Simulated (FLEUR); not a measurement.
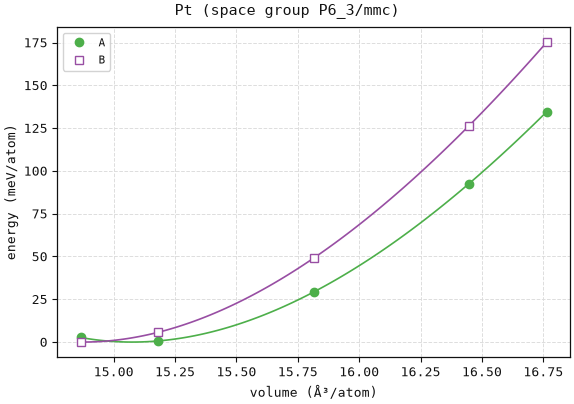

The figure shows the energy against volume, with one curve for each functional, for Pt (space group P6_3/mmc). The labels are replaced by letters. In alphabetical order the cases are: LDA; SCAN.

Calculation (FLEUR MaX-R8.1 (later development tree)): all-electron LAPW DFT, no spin polarisation; energies at scaled volumes of the given cell, shape and fractions fixed, counted from the fit's minimum, third-order Birch-Murnaghan fit. All runs: no spin polarisation.

- k mesh: 11×11×6
- occupations: Fermi–Dirac
- smearing width: 0.05 eV
- potentials: all electron

Which letter stands for which functional?

A: SCAN; B: LDA.

Keep in mind: the fit and the printed pressures may not fully agree, or the minimum may lie near the end of the range (LDA); spin-orbit coupling left out, heavy elements; the atomic fractions, and in a volume scan the shape, are frozen while scaling, which makes layered, chain and framework solids too stiff.
